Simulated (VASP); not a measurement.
The calculation's input:

```
SYSTEM = TiSi
ALGO     = Fast           ! electronic algorithm
EDIFF    = 1E-6           ! SCF threshold, eV
ENCUT    = 520            ! plane-wave cutoff, eV
GGA      = PE             ! functional
ISIF     = 2              ! what is computed and relaxed
ISMEAR   = 0              ! smearing method
LASPH    = .TRUE.         ! aspherical terms in the spheres
LCHARG   = .TRUE.         ! write CHGCAR
LELF     = .TRUE.         ! ELF
LREAL    = .FALSE.        ! projectors in reciprocal space
LVHAR    = .TRUE.       
LWAVE    = .FALSE.        ! write WAVECAR
NBANDS   = 15             ! bands
NELM     = 100            ! most SCF steps
PREC     = Accurate       ! precision mode
SIGMA    = 0.02           ! smearing width, eV
```

Run with:

```sh
cat potpaw_PBE.64/Ti_sv/POTCAR potpaw_PBE.64/Si/POTCAR > POTCAR
mpirun -np 1 vasp_std > vasp.out
```

Below, planes, directions and counts refer to the conventional cell (a = 3.63 Å, b = 4.24 Å, c = 3.80 Å, α = 90.00°, β = 90.00°, γ = 90.00°).

Space group Cmm2; a structure from a database of computed crystals, not necessarily the ambient phase; not relaxed (largest force 0.8 eV/Å).

Method: VASP 6.6.1, Kohn-Sham DFT of a periodic cell, PBE, VASP PAW PBE potentials, recommended.

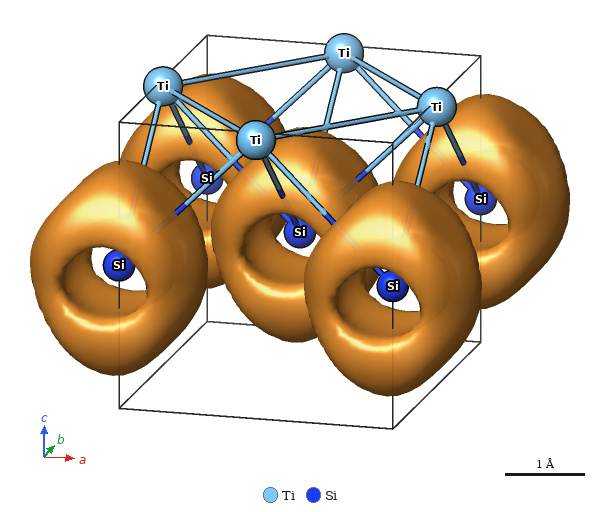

TiSi. Isosurface of the ELF at 0.65 (orange), seen slightly off an axis. Only the valence region is drawn (cores and ρ < 0.01 e/Å³ removed). Sticks mark near contacts.

In a PAW calculation such maps are meaningful between the atoms, not at the nuclei.

Where are the electrons localised?

Answer. At this value the surface marks out two regions wrapped around Si (the valence shell of each), counted in one cell of 4 atoms. Any copies at cell faces, edges or corners count once. Along the contacts the grid gives the following. Ti–Si (2.56 Å): the ELF peaks at about 0.75 in the valence shell of Si, 0.9 Å from its nucleus, and is about 0.35 at the midpoint. Ti–Ti (2.79 Å): the ELF is about 0.30 at the midpoint.

Time and hardware: the PBE single point behind this (2 atoms in its input) took 2.3 min of wall time on one MPI rank of Intel Xeon Platinum 8488C (Sapphire Rapids). The host was shared with other jobs, which can slow a run.
